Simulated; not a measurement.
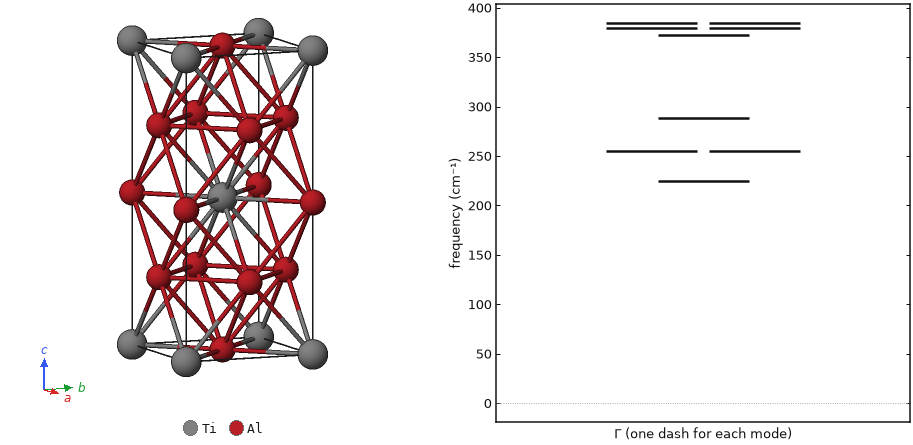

Plotted: zone-centre optical phonon frequencies (the three acoustic modes are left out) for TiAl₃, space group I4/mmm (No. 139). The conventional cell is drawn beside the plot.

Cell as given: a = 4.941 Å, b = 4.941 Å, c = 4.941 Å, α = 135.48°, β = 135.48°, γ = 64.79°; 4 atoms.

Method: harmonic phonon frequencies at the zone centre with atoms at rest in the given cell, without the long-range term of polar modes, the three translations left out, imaginary frequencies are negative; plane waves with PAW datasets, Γ-centred k mesh. Level: PBE, no spin polarisation.

- wave cutoff: 420 eV
- k mesh: 16×16×16
- occupations: Fermi–Dirac
- smearing width: 0.15 eV
- pressure: 11 GPa
- phonon method: linear response

This calculation gives: highest mode 384.5 cm⁻¹ and lowest optical mode 224.5 cm⁻¹.

Now the cell is compressed by 6.4 % in volume, to 13.68 Å³/atom, with shape and atoms relaxed (pressure 22 GPa against 11). Predict the effect.

The highest mode rises from 384.5 to 419.8 cm⁻¹ (+9.2 %) and the lowest optical mode rises from 224.5 to 247.0 cm⁻¹ (+10 %). The shift of the highest mode amounts to a Grüneisen parameter of 1.33.

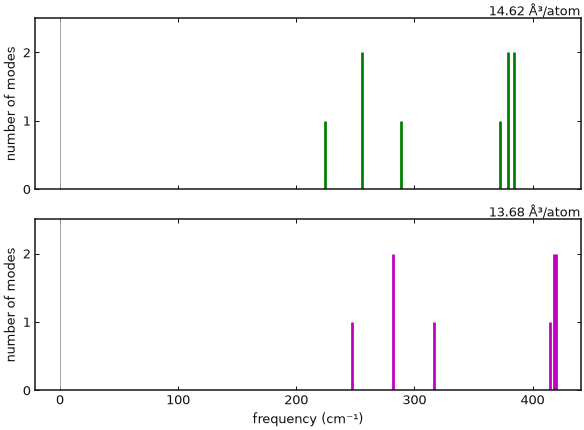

The two results together.

For both, limits of the calculation: metal sensitive to the k mesh.

Run times: of two timed runs behind this (PBE phonon), the shorter took 4 min of wall time and the longer 4.4 min, on one thread of Intel Xeon Platinum 8488C (Sapphire Rapids). Launch command: `dft run input.yaml --threads 1 --pin off --max-ram 3072MiB --backend cpu --events-out ev --progress --plain --runs-dir out`. The hosts were shared, and the program was a development build.
